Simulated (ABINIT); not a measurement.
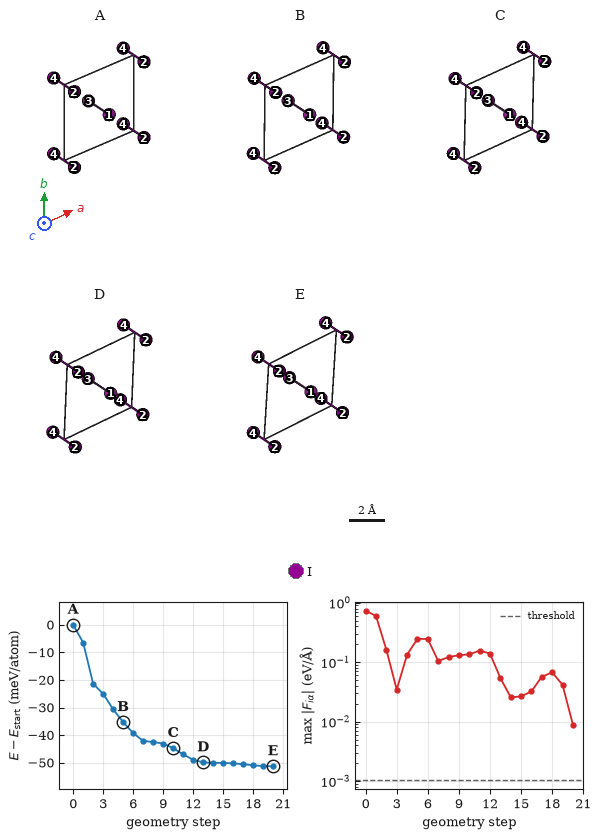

Frames of a relaxation of solid I (set up in Cmce), marked on the history of the run. A ball-and-stick model of the cell of the calculation, seen along the c axis.

The run lets cell and atoms move.

Level of theory: Kohn-Sham DFT of a periodic cell, PBEsol, PseudoDojo NC SR PBEsol v0.4.1 standard in ABINIT.

Input file:
```
# Pseudopotentials
pp_dirpath "./"
pseudos "I.upf"

# Structure
acell 4.353113857 4.353113857 9.79344 Angstrom
rprim
     0.8350424821    -0.5501854715     0.0000000000
     0.8350424821     0.5501854715     0.0000000000
     0.0000000000     0.0000000000     1.0000000000
ntypat 1
znucl 53
natom 4
typat 1 1 1 1
chkprim 0
chksymtnons 0
tolsym 1.0e-6
xred
   0.6493000000   0.3507000000   0.3844000000
   0.1493000000   0.8507000000   0.1156000000
   0.3507000000   0.6493000000   0.6156000000
   0.8507000000   0.1493000000   0.8844000000

# Plane-wave basis
ecut 35.0
ecutsm 0.5

# k points
kptopt 1
ngkpt 5 5 2
nshiftk 1
shiftk 0.0 0.0 0.0

# Exchange and correlation
ixc -116133

# Bands and occupations
nband 18
occopt 3
tsmear 0.00183747

# SCF cycle
nstep 80
tolvrs 1.0e-12

# Output
iomode 3
prteig 0
prtebands 0
prtwf 0
prtden 0

# Relaxation
ionmov 2
optcell 2
ntime 50
tolmxf 2.0e-5
dilatmx 1.08
```

Launched with:
```bash
abinit run.abi > log 2>&1
```

What happens along the run?

Answer. The run was cut off at its time limit before the relaxation converged, so the last structure is only a point on the way. After 20 geometry steps the energy has fallen by 51.3 meV per atom. Largest force component: 0.74 eV/Å at the start, 0.009 eV/Å at the end. Pressure: 0.18 GPa at the start and −0.01 GPa at the end. The largest moves relative to the cell, 0.12 Å, are those of I1, I2, I3 and I4. I3 goes along [−3 3 1]. Cell: a = b 4.353 → 4.356 Å (+0.1 %), c 9.793 → 9.736 Å (−0.6 %), γ 66.8° → 59.8°. Volume −6.4 %. Some distances before and after: I1–I3 2.678 → 2.818 Å. The space group stays Cmce (No. 64). From step 0 to 5: I atoms move most (0.11 Å), volume −3.7 %, energy −35.3 meV per atom. From step 5 to 10: I atoms move most (0.03 Å), volume −2.8 %, energy −9.4 meV per atom. From step 10 to 13: I atoms move most (0.06 Å), volume −1.7 %, energy −5.2 meV per atom. From step 13 to 20: I atoms move most (0.02 Å), volume +1.7 %, energy −1.4 meV per atom.

```
step  E − E(0), meV/atom  largest force component, eV/Å  pressure, GPa  volume, Å³/atom
   0                0.00                         0.7354           0.18           42.631
   1               -6.42                         0.5998          -0.12           42.654
   2              -21.38                         0.1619          -1.06           42.584
   3              -25.03                         0.0346          -1.26           42.385
   4              -30.63                         0.1341          -1.31           41.807
   5              -35.31                         0.2467          -1.02           41.056
   6              -39.23                         0.2459          -0.53           40.430
   7              -42.11                         0.1051           0.04           39.998
   8              -42.47                         0.1217           0.10           40.008
   9              -43.05                         0.1315           0.13           40.003
  10              -44.71                         0.1354           0.19           39.917
  11              -46.96                         0.1567           0.22           39.693
  12              -48.92                         0.1401           0.18           39.403
  13              -49.90                         0.0544           0.10           39.243
  14              -50.04                         0.0257           0.06           39.229
  15              -50.07                         0.0266           0.05           39.235
  16              -50.25                         0.0323           0.02           39.301
  17              -50.51                         0.0570          -0.01           39.424
  18              -50.94                         0.0675          -0.04           39.660
  19              -51.23                         0.0418          -0.04           39.853
  20              -51.31                         0.0090          -0.01           39.904
```

Limits of the set-up: without a dispersion correction the spacing of layers or molecules that only dispersion holds together is unreliable.
